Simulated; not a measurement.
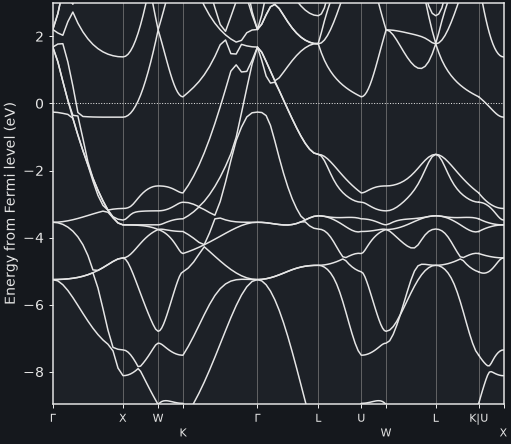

Band structure. Energies are counted from the Fermi level.

> Which system does the plot belong to?
A. CdI2-type GeSe₂, space group P-3m1, 3 atoms in the cell, relaxed with r2SCAN+rVV10 (a = 3.598 Å, c = 6.146 Å (hexagonal axes)); PBE
B. fluorite-type NiSi₂, space group Fm-3m, 3 atoms in the primitive cell (cubic a = 5.406 Å); RPBE
C. CaCl₂, space group Pnnm, 6 atoms in the cell (a = 6.24 Å, b = 6.43 Å, c = 4.20 Å, α = 90.00°, β = 90.00°, γ = 90.00°); PBEsol
D. CdI2-type SnSe₂, space group P-3m1 (No. 164), 3 atoms in the cell (a = 3.811 Å, c = 6.136 Å (hexagonal axes)); B3LYP

B. A metal: 3 bands cross the Fermi level along this path. Bands cross the Fermi level on Γ–X, X–W, K–Γ, Γ–L and U–X, and not on W–K, L–U, U–W, W–L and L–K. At L the nearest levels lie 1.52 eV below and 1.78 eV above the Fermi level. A face-centred cubic lattice: the path Γ–X–W–K–Γ–L–U–W–L–K|U–X runs through the special points of its Brillouin zone.

Level of theory: RPBE, built-in PAW, collinear spin, ferromagnetic start that ends with little or no moment, no spin-orbit coupling, 9×9×9 k mesh, 420 eV cutoff, Fermi-Dirac smearing of 0.05 eV.

The PAW data sets were made with another functional. The cell is at 7 GPa in this functional.

Wall times: RPBE band structure (3 atoms), 6.4 s; PBE band structure (3 atoms), 9.4 s; PBEsol band structure (6 atoms), 47 s; B3LYP band structure (3 atoms), 8.5 min. They ran on 2 threads of various Arm Neoverse and Intel Xeon processors. This isn't a like-for-like benchmark. The hosts were shared, and the program was a development build.
